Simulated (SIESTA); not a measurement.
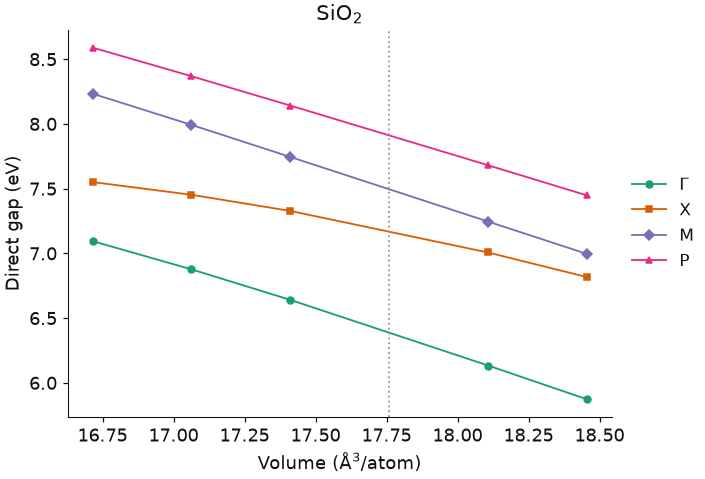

Direct gap at each named k point. In reduced coordinates of the cell that was run, X is (0, 0, 0.5), M is (−0.5, 0.5, 0.5) and P is (0.25, 0.25, 0.25). One run is left out (dotted line).

System: SiO2, space group I4/mmm (No. 139), 12 atoms in the primitive cell. The cell is scaled at fixed shape and fractional positions. At 17.76 Å³/atom, a = 9.003 Å, c = 5.258 Å (tetragonal axes). SIESTA; PBEsol, PseudoDojo 0.4 standard (PBEsol files), DZP (energy shift 0.003 Ry) basis, no spin polarisation, no spin-orbit coupling, 4×4×4 k mesh, Fermi-Dirac smearing of 0.05 eV.

```
       volume  Γ (eV)  X (eV)  M (eV)  P (eV)
16.71 Å³/atom    7.09    7.55    8.23    8.59
17.06 Å³/atom    6.88    7.45    7.99    8.37
17.41 Å³/atom    6.64    7.33    7.74    8.14
18.11 Å³/atom    6.13    7.01    7.25    7.68
18.46 Å³/atom    5.87    6.82    7.00    7.45
```

**What does the missing run, at 17.76 Å³/atom, give?**

Fits through the other points against the logarithm of the volume give 6.39 eV at Γ (a parabola), 7.18 eV at X (a parabola), 7.49 eV at M (a straight line) and 7.90 eV at P (a straight line). The run itself gives 6.39, 7.18, 7.49 and 7.91 eV, within 0.01 eV of the estimates.

**What are the deformation potentials dE/d ln V?**

Straight lines against ln V have slopes of −12.4 eV at Γ, −7.4 eV at X, −12.5 eV at M and −11.5 eV at P. The points bend away from straight lines by up to 0.04 eV, so these are means over the range.

The basis of atomic orbitals isn't converged, which shifts gaps and empty levels. LDA, GGA and most meta-GGA functionals understate gaps. The usual form of SiO2 is α-quartz.

Cost: 5 of the runs behind this (PBEsol single point; inputs of 12 atoms) needed 2.8 to 13 min of wall time each (median 12 min), on one thread of Intel Xeon 6975P-C (Granite Rapids) or Intel Xeon at 2.5 GHz (Skylake/Cascade Lake). Launch command of the longest: `siesta SiO2.fdf > SiO2.out 2>&1`. The hosts were shared, so the times are rough.
